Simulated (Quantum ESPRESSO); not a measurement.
## A series of single points on CoPtO₂

System: CoPtO₂ (R-3m, 4 atoms in the cell).
Method: Kohn-Sham DFT of a periodic cell, PBE, SSSP 1.3 efficiency PBE, spin-polarised (Quantum ESPRESSO 7.5).

The 5 runs differ only in the geometry, by an even scaling of the cell at fixed fractional positions. The structure derives from a Materials Project entry.

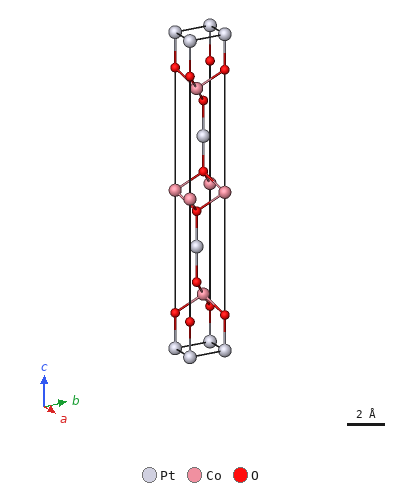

Figure 1. The structure of run 3 (ball-and-stick view of the cell 3 times as large as that of the calculation, set on its symmetry axes, seen slightly off an axis). An atom can appear more than once, as a periodic image.

**Input of run 3**
```
&CONTROL
  calculation = 'scf'
  prefix = 'pwscf'
  outdir = './tmp'
  pseudo_dir = './pseudo'
  tprnfor = .true.
  tstress = .true.
  disk_io = 'nowf'
/
&SYSTEM
  ibrav = 0
  nat = 4
  ntyp = 3
  ecutwfc = 55
  ecutrho = 440
  nbnd = 34
  occupations = 'smearing'
  smearing = 'fd'
  degauss = 0.00367493
  nspin = 2
  starting_magnetization(1) = 0
  starting_magnetization(2) = 0.1176
  starting_magnetization(3) = 0
/
&ELECTRONS
  conv_thr = 8d-10
  electron_maxstep = 120
  mixing_beta = 0.3
/
ATOMIC_SPECIES
Pt   195.0840 pt_pbe_v1.4.uspp.F.UPF
Co    58.9332 Co_pbe_v1.2.uspp.F.UPF
O     15.9990 O.pbe-n-kjpaw_psl.0.1.UPF
CELL_PARAMETERS angstrom
   1.4027913101    0.8099019405    5.8995262364
  -1.4027913101    0.8099019405    5.8995262364
   0.0000000000   -1.6198038810    5.8995262364
ATOMIC_POSITIONS crystal
Pt     0.0000000000    0.0000000000    0.0000000000
Co     0.5000000000    0.5000000000    0.5000000000
O      0.1122440300    0.1122440300    0.1122440300
O      0.8877559700    0.8877559700    0.8877559700
K_POINTS automatic
11 11 11 0 0 0
```

Command:
```bash
OMP_NUM_THREADS=1 mpirun -n 2 pw.x -nk 2 -in pw.in > pw.out
```

Lattice vectors (Å) and fractional positions of run 3:
```
   1.402791    0.809902    5.899526
  -1.402791    0.809902    5.899526
   0.000000   -1.619804    5.899526
Pt  0.000000  0.000000  0.000000
Co  0.500000  0.500000  0.500000
O   0.112244  0.112244  0.112244
O   0.887756  0.887756  0.887756
```

Run 2 differs from it as follows:
```diff
-   1.4027913101    0.8099019405    5.8995262364
-  -1.4027913101    0.8099019405    5.8995262364
-   0.0000000000   -1.6198038810    5.8995262364
+   1.3931828489    0.8043544928    5.8591172543
+  -1.3931828489    0.8043544928    5.8591172543
+   0.0000000000   -1.6087089856    5.8591172543
```

**Results, with one run withheld**

| run | volume per atom (Å³) | free energy per atom, from the lowest run given (meV) | pressure (GPa) |
| --- | --- | --- | --- |
| 1 | 9.644 | 60.89 | 24.75 |
| 2 | 9.849 | ? | ? |
| 3 | 10.054 | 14.80 | 11.11 |
| 4 | 10.259 | 3.93 | 5.38 |
| 5 | 10.464 | 0.00 | 0.28 |

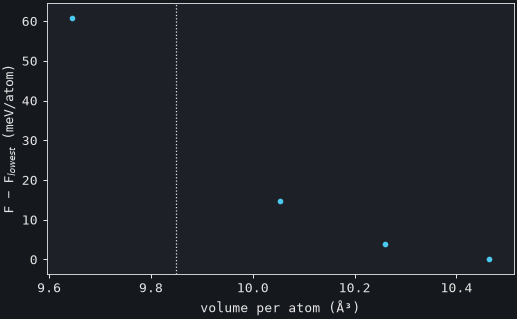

Figure 2. Free energy per atom of the runs given; the dotted line marks run 2.

Estimate the energy of run 2 from the others.

A quadratic polynomial in V^(−2/3) (the Birch–Murnaghan form), fitted to the 4 runs given, misses them by at most 0.04 meV per atom. With x = V^(−2/3) − 0.21405 Å⁻², it reads F = 11.862 + 4507.1 x + 4.2773e+05 x² (meV per atom). At run 2 it gives 33.55 meV per atom, and the run itself gives 33.47. The slope of the fit gives a pressure −dF/dV of 17.89 GPa there, and the run prints 17.55 GPa. The two needn't agree exactly: the fit is approximate, and the printed stress carries an error of its own. The fit has no minimum inside this range.

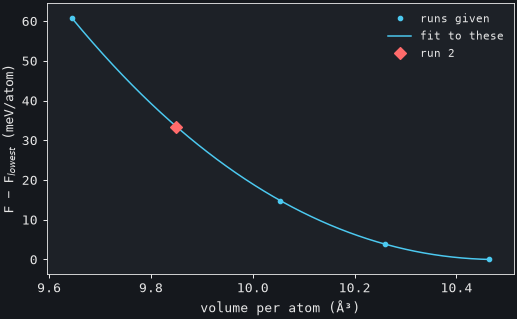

Figure 3. The fit and the withheld run.

**Some lines of the output (run 2)**
```
[...]
     total energy              =    -592.46956203 Ry
     total energy              =    -592.47201580 Ry
     total energy              =    -592.47228792 Ry
     total energy              =    -592.47238289 Ry
     total energy              =    -592.47239154 Ry
     total energy              =    -592.47239479 Ry
     total energy              =    -592.47239510 Ry
     total energy              =    -592.47239516 Ry
     total energy              =    -592.47239520 Ry
     the Fermi energy is    17.3166 ev
!    total energy              =    -592.47239521 Ry
     The total energy is F=E-TS. E is the sum of the following terms:
     Computing stress (Cartesian axis) and pressure
          total   stress  (Ry/bohr**3)                   (kbar)     P=      175.51
```

Notes on the run: negative rho. Spin–orbit coupling is left out, which matters for Pt.

Run times: 5 timed runs behind this (PBE single point; inputs of 4 atoms) needed 14 to 17 min of wall time each (median 15 min), on 2 MPI ranks of Arm Neoverse V1. The hosts were shared with other jobs, which can slow a run.
